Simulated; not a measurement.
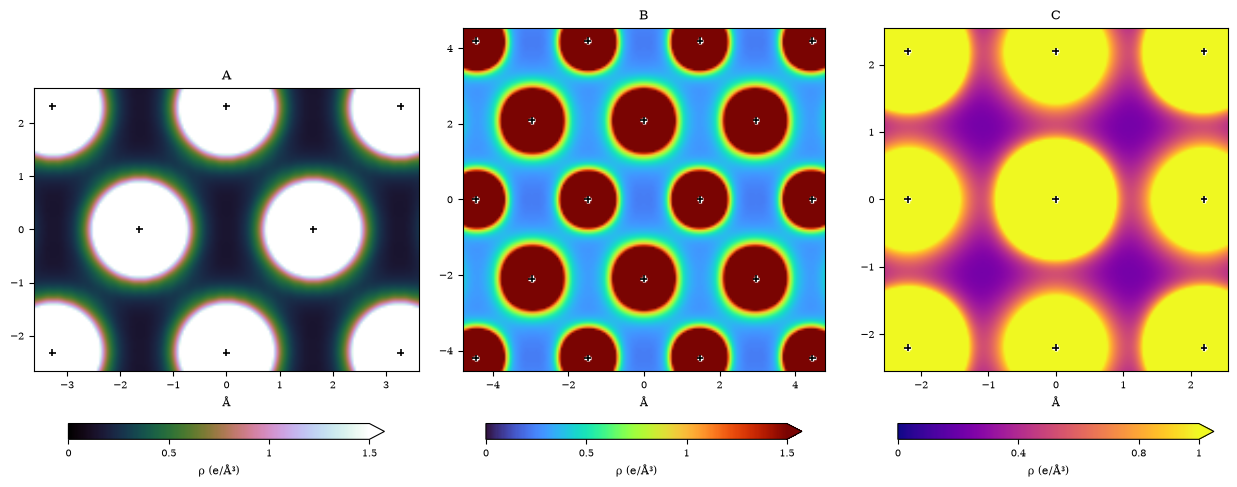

The valence charge density (pseudo) of 3 systems, each on a plane through atoms (crosses mark nuclei in the plane).

Level of theory: DFT r2SCAN, scalar-relativistic, plane waves, PAW.

System 1: TaN, the (010) plane of the conventional cell. Space group Fm-3m.

```cif
data_structure
_symmetry_space_group_name_H-M 'P 1'
_symmetry_Int_Tables_number 1
_cell_length_a 4.3965
_cell_length_b 4.3965
_cell_length_c 4.3965
_cell_angle_alpha 90.000
_cell_angle_beta 90.000
_cell_angle_gamma 90.000
_cell_volume 84.98
loop_
_atom_site_label
_atom_site_type_symbol
_atom_site_fract_x
_atom_site_fract_y
_atom_site_fract_z
_atom_site_occupancy
Ta1 Ta 0.00000 0.00000 0.50000 1
Ta2 Ta 0.50000 0.00000 0.00000 1
Ta3 Ta 0.50000 0.50000 0.50000 1
Ta4 Ta 0.00000 0.50000 0.00000 1
N1 N 0.50000 0.00000 0.50000 1
N2 N 0.00000 0.00000 0.00000 1
N3 N 0.00000 0.50000 0.50000 1
N4 N 0.50000 0.50000 0.00000 1
```

System 2: VRu, the (11̄0) plane of the conventional cell. Space group Pm-3m; changed on purpose from its base cell (volume × 0.97); computed pressure about 8 GPa in this cell; spin-polarised.

System 3: Au, the (110) plane of the conventional cell. Space group Im-3m; a cell that goes back to a database of computed crystals (as listed there, or changed since), not necessarily the ambient phase; computed without spin polarisation.

```
CELL_PARAMETERS angstrom
3.27538 0.00000 0.00000
0.00000 3.27538 0.00000
0.00000 0.00000 3.27538
ATOMIC_POSITIONS crystal
Au 0.00000 0.00000 0.00000
Au 0.50000 0.50000 0.50000
```

Match each panel to its system.

Answer. Panel A is system 3, Au: the plane holds Au. Au–Au (2.84 Å): ρ is about 0.3 e/Å³ halfway. Panel B is system 2, VRu: the plane holds V and Ru. V–Ru (2.57 Å): ρ is about 0.4 e/Å³ halfway. Panel C is system 1, TaN: the plane holds Ta and N. Ta–N (2.20 Å): ρ is about 0.53 e/Å³ halfway.

Wall times: r2SCAN single point (2 runs, 2 atoms), 7.9 to 38 s each on 1 to 4 threads; r2SCAN cell relaxation, 40 s on one thread. They ran on Arm Neoverse V1 or Intel Xeon Platinum 8259CL (Skylake/Cascade Lake). Launch command of the longest: `dft run input.yaml --threads 1 --pin off --max-ram 2560MiB --backend cpu --events-out ev --progress --plain --runs-dir out`. This isn't a like-for-like benchmark. The hosts were shared with other jobs. The program was a development build.
